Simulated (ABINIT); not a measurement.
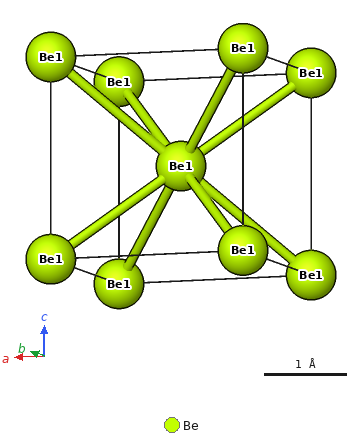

**Figure 1.** The structure (ball-and-stick view of the cell 2 times as large as that of the calculation, set on its symmetry axes, seen at an oblique angle; atoms are numbered from 1 in the order of the input). Near neighbours in the crystal (not all of them lie inside the picture): Be has 8 Be at 2.17 Å.

## Run report: Be, optical-spectrum calculation (part 1 of 2)

System: Be (1 atom in the cell).
Method: Kohn-Sham DFT of a periodic cell, WC, PseudoDojo NC SR PBEsol v0.4.1 standard, no spin polarisation (ABINIT 10.8.3).

The structure derives from a Materials Project entry.

**What the program printed**
```
.Version 10.8.3 of ABINIT
 DATASET    1 : space group Im -3 m (#229); Bravais cI (body-center cubic)
================================================================================
 Values of the parameters that define the memory need for DATASET  1.
     intxc =       0    ionmov =       0      iscf =       7    lmnmax =       4
     lnmax =       4     mgfft =      24  mpssoang =       2    mqgrid =    3001
     natom =       1  nloc_mem =       1    nspden =       1   nspinor =       1
    nsppol =       1      nsym =      48    n1xccc =       0    ntypat =       1
    occopt =       3   xclevel =       2
       mpw =         610          nfft =       13824          nkpt =         440
================================================================================
================================================================================

 DATASET    2 : space group Im -3 m (#229); Bravais cI (body-center cubic)
================================================================================
 Values of the parameters that define the memory need for DATASET  2.
     intxc =       0    ionmov =       0      iscf =      -3    lmnmax =       4
     lnmax =       4     mgfft =      24  mpssoang =       2    mqgrid =    3001
     natom =       1  nloc_mem =       1    nspden =       1   nspinor =       1
    nsppol =       1      nsym =      48    n1xccc =       0    ntypat =       1
    occopt =       3   xclevel =       2
       mpw =         610          nfft =       13824          nkpt =         440
================================================================================
================================================================================

 DATASET    3 : space group Im -3 m (#229); Bravais cI (body-center cubic)
================================================================================
 Values of the parameters that define the memory need for DATASET  3.
     intxc =       0    ionmov =       0      iscf =       7    lmnmax =       4
     lnmax =       4     mgfft =      24  mpssoang =       2    mqgrid =    3001
     natom =       1  nloc_mem =       1    nspden =       1   nspinor =       1
    nsppol =       1      nsym =      48    n1xccc =       0    ntypat =       1
    occopt =       3   xclevel =       2
       mpw =         610          nfft =       13824          nkpt =         440
================================================================================
================================================================================

--------------------------------------------------------------------------------
------------- Echo of variables that govern the present computation ------------
--------------------------------------------------------------------------------
 -outvars: echo values of preprocessed input variables --------
            acell      4.1015922690E+00  4.1015922690E+00  4.1015922690E+00 Bohr
              amu      9.01218200E+00
             ecut      3.80000000E+01 Hartree
           getden1          0
           getden2          1
           getden3          0
           getwfk1          0
           getwfk2          0
           getwfk3          2
             iscf1          7
             iscf2         -3
             iscf3          7
              ixc          23
           jdtset        1    2    3
                       outvar_i_n : Printing only first  50 k-points.
         kptrlatt       20    0   20      0   20   20    -20  -20    0
          kptrlen      9.47222160E+01
            natom           1
            nband1          6
            nband2         12
            nband3          8
           nbdbuf1          0
           nbdbuf2          4
           nbdbuf3          0
           ndtset           3
            ngfft          24      24      24
             nkpt         440
            nline           1
            nstep1         80
            nstep2        120
            nstep3         80
             nsym          48
           ntypat           1
                       prtocc : prtvol=0, do not print more k-points.
                       prtocc : prtvol=0, do not print more k-points.
                       prtocc : prtvol=0, do not print more k-points.
           occopt           3
        optdriver1          0
        optdriver2          0
        optdriver3          8
           prtden1          1
           prtden2          0
           prtden3          1
        prtebands           0
           prteig           0
           prtevk1          0
           prtevk2          0
           prtevk3          1
            prtwf1          0
            prtwf2          1
            prtwf3          1
            rprim     -5.7735026920E-01  5.7735026920E-01  5.7735026920E-01
                       5.7735026920E-01 -5.7735026920E-01  5.7735026920E-01
                       5.7735026920E-01  5.7735026920E-01 -5.7735026920E-01
           shiftk      5.00000000E-01  5.00000000E-01 -5.00000000E-01
          spgroup         229
           tolvrs1     1.00000000E-12
           tolvrs2     0.00000000E+00
           tolvrs3     0.00000000E+00
           tolwfr1     0.00000000E+00
           tolwfr2     1.00000000E-12
           tolwfr3     0.00000000E+00
           tsmear      7.34986444E-03 Hartree
            typat      1
         wfk_task1          0
         wfk_task2          0
         wfk_task3          7
                       outvars : Printing only first  50 k-points.
            znucl        4.00000

================================================================================

 chkinp: Checking input parameters for consistency, jdtset=   1.

 chkinp: Checking input parameters for consistency, jdtset=   2.

 chkinp: Checking input parameters for consistency, jdtset=   3.

================================================================================
== DATASET  1 ==================================================================

--- !DatasetInfo
iteration_state: {dtset: 1, }
dimensions: {natom: 1, nkpt: 440, mband: 6, nsppol: 1, nspinor: 1, nspden: 1, mpw: 610, }
cutoff_energies: {ecut:  38.0, pawecutdg:  -1.0, }
electrons: {nelect:   4.00000000E+00, charge:   0.00000000E+00, occopt:   3.00000000E+00, tsmear:   7.34986444E-03, }
meta: {optdriver: 0, ionmov: 0, optcell: 0, iscf: 7, paral_kgb: 0, }
...

 Exchange-correlation functional for the present dataset will be:
  GGA: Wu Cohen functional - ixc=23
  Z. Wu and R. E. Cohen, PRB 73, 235116 (2006)

 Real(R)+Recip(G) space primitive vectors, cartesian coordinates (Bohr,Bohr^-1):
 R(1)= -2.3680554  2.3680554  2.3680554  G(1)=  0.0000000  0.2111437  0.2111437
 R(2)=  2.3680554 -2.3680554  2.3680554  G(2)=  0.2111437  0.0000000  0.2111437
 R(3)=  2.3680554  2.3680554 -2.3680554  G(3)=  0.2111437  0.2111437  0.0000000
 Unit cell volume ucvol=  5.3117248E+01 bohr^3
 Angles (23,13,12)=  1.09471221E+02  1.09471221E+02  1.09471221E+02 degrees

 getcut: wavevector=  0.0000  0.0000  0.0000  ngfft=  24  24  24
         ecut(hartree)=     38.000   => boxcut(ratio)=   2.10864

--- Pseudopotential description ------------------------------------------------
- pspini: atom type   1  psp file is ./Be.upf
   4.00000   4.00000  180301                  znucl, zion, pspdat
12 -116133 1 -1 1358                          pspcod,pspxc,lmax,lloc,mmax
     nproj     2     2

   1.54516642E+01                                ecore*ucvol(ha*bohr**3)
--------------------------------------------------------------------------------

================================================================================

--- !BeginCycle
iteration_state: {dtset: 1, }
solver: {iscf: 7, nstep: 80, nline: 1, wfoptalg: 0, }
tolerances: {tolvrs: 1.00E-12, }
...

     iter   Etot(hartree)      deltaE(h)  residm     vres2
 ETOT  1  -13.741717411163    -1.374E+01 2.887E+00 1.173E+01
 ETOT  2  -13.897670004288    -1.560E-01 1.114E+00 5.783E+00
 ETOT  3  -13.901383219252    -3.713E-03 2.514E-01 1.720E+00
 ETOT  4  -13.901991684879    -6.085E-04 1.701E-01 1.373E+00
 ETOT  5  -13.902046008018    -5.432E-05 1.131E-01 1.845E+00
 ETOT  6  -13.902152857694    -1.068E-04 1.160E-01 3.122E-01
 ETOT  7  -13.902169691915    -1.683E-05 9.658E-02 6.910E-02
 ETOT  8  -13.902174702720    -5.011E-06 8.103E-02 9.403E-03
 ETOT  9  -13.902175652886    -9.502E-07 1.730E-01 7.457E-05
 ETOT 10  -13.902175684415    -3.153E-08 2.009E-01 2.015E-04
 ETOT 11  -13.902175690760    -6.346E-09 1.186E-01 1.452E-04
 ETOT 12  -13.902175698647    -7.887E-09 4.340E-02 2.640E-06
 ETOT 13  -13.902175699464    -8.169E-10 3.088E-02 8.616E-07
 ETOT 14  -13.902175699718    -2.546E-10 5.592E-02 2.547E-07
 ETOT 15  -13.902175699795    -7.671E-11 3.090E-02 2.164E-08
 ETOT 16  -13.902175699805    -1.029E-11 5.223E-02 4.434E-09
 ETOT 17  -13.902175699807    -1.609E-12 1.830E-02 4.579E-10
 ETOT 18  -13.902175699807    -7.283E-14 2.981E-02 4.218E-11
 ETOT 19  -13.902175699807    -1.599E-13 2.268E-02 2.114E-12
 ETOT 20  -13.902175699807    -9.059E-14 2.702E-02 1.028E-13

 At SCF step   20       vres2   =  1.03E-13 < tolvrs=  1.00E-12 =>converged.

 Cartesian components of stress tensor (hartree/bohr^3)
  sigma(1 1)=  6.23894427E-05  sigma(3 2)=  0.00000000E+00
  sigma(2 2)=  6.23894427E-05  sigma(3 1)=  0.00000000E+00
  sigma(3 3)=  6.23894427E-05  sigma(2 1)=  0.00000000E+00

--- !ResultsGS
iteration_state: {dtset: 1, }
comment   : Summary of ground state results
lattice_vectors:
- [ -2.3680554,   2.3680554,   2.3680554, ]
- [  2.3680554,  -2.3680554,   2.3680554, ]
- [  2.3680554,   2.3680554,  -2.3680554, ]
lattice_lengths: [   4.10159,    4.10159,    4.10159, ]
lattice_angles: [109.471, 109.471, 109.471, ] # degrees, (23, 13, 12)
lattice_volume:   5.3117248E+01
convergence: {deltae: -9.059E-14, res2:  1.028E-13, residm:  2.702E-02, diffor: null, }
etotal    :  -1.39021757E+01
entropy   :   0.00000000E+00
fermie    :   2.80754304E-01
cartesian_stress_tensor: # hartree/bohr^3
- [  6.23894427E-05,   0.00000000E+00,   0.00000000E+00, ]
- [  0.00000000E+00,   6.23894427E-05,   0.00000000E+00, ]
- [  0.00000000E+00,   0.00000000E+00,   6.23894427E-05, ]
pressure_GPa:  -1.8356E+00
xred      :
- [  0.0000E+00,   0.0000E+00,   0.0000E+00, Be]
cartesian_forces: # hartree/bohr
- [ -0.00000000E+00,  -0.00000000E+00,  -0.00000000E+00, ]
force_length_stats: {min:   0.00000000E+00, max:   0.00000000E+00, mean:   0.00000000E+00, }
...

 Integrated electronic density in atomic spheres:
```
